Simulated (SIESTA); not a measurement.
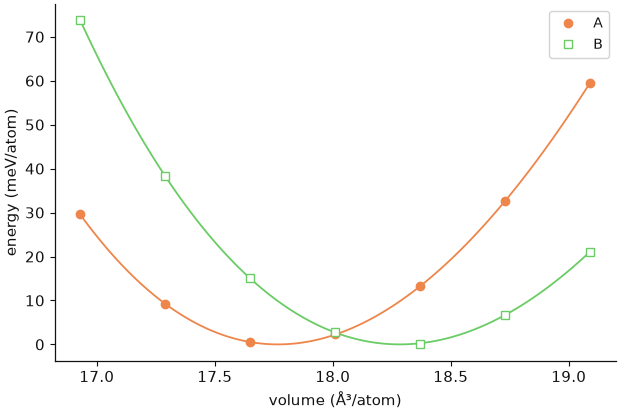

The picture above shows the energy against volume, with one curve for each functional, for Ta (space group Im-3m). The labels are replaced by letters. In alphabetical order the cases are: PBE; PBE + D3(BJ).

Computed with SIESTA 5.4.2: DFT in numerical atomic orbitals with pseudopotentials, no spin polarisation; energies at scaled volumes of the given cell, shape and fractions fixed, counted from the fit's minimum, third-order Birch-Murnaghan fit. All runs: no spin polarisation.

```json
{"setting": "k mesh", "value": "11×11×11"}
{"setting": "occupations", "value": "Fermi–Dirac"}
{"setting": "smearing width", "value": "0.05 eV"}
{"setting": "potentials", "value": "PseudoDojo 0.4 standard, converted to PSML, two zetas on semicore shells"}
```

> Which letter stands for which functional?

A: PBE + D3(BJ); B: PBE.

Caveats: mulliken charges mean little with such far-reaching orbitals (PBE); short basis over semicore shells.

Timing: 9 timed runs behind this took 29 s to 4.2 min of wall time each (median 31 s), on one thread of Arm Neoverse V1 or Intel Xeon Platinum 8488C (Sapphire Rapids). The hosts were shared, so the times are rough.
